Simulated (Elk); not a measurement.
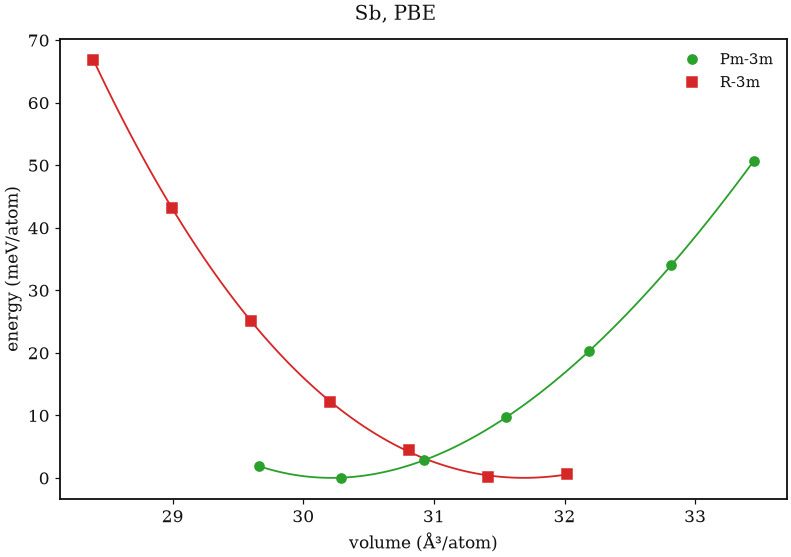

The plot gives the computed energy against volume, with one curve for each structure, for Sb. Each energy curve has its own zero, so the curves don't rank the structures.

How it was computed, with Elk 11.2.3 (patched build): all-electron LAPW DFT, no spin polarisation; energies at scaled volumes of the given cell, shape and fractions fixed, counted from the fit's minimum, third-order Birch-Murnaghan fit. Level: PBE.

| setting | value |
| --- | --- |
| k mesh | 8×8×8 |
| occupations | Fermi–Dirac |
| smearing width | 0.05 eV |

Settings that differ: Pm-3m: potentials APW+lo converged; R-3m: potentials APW+lo.

The numbers behind the figure:

Pm-3m:
```csv
volume (Å³/atom),energy (meV/atom)
29.66,1.87
30.29,0.04
30.92,2.83
31.55,9.68
32.19,20.26
32.82,34.03
33.45,50.67
```

R-3m:
```csv
volume (Å³/atom),energy (meV/atom)
28.39,66.87
29.00,43.10
29.60,25.03
30.21,12.12
30.81,4.41
31.41,0.20
32.02,0.60
```

Keep in mind: basis light for moduli (R-3m).

Time and hardware: of two timed runs behind this (PBE single point), the shorter took 66 s of wall time and the longer 6.4 min, on 2 to 4 threads of Arm Neoverse N1 or Arm Neoverse V1. Launch command of the longer: `OMP_NUM_THREADS=2 elk`. The hosts were shared, so the times are rough.
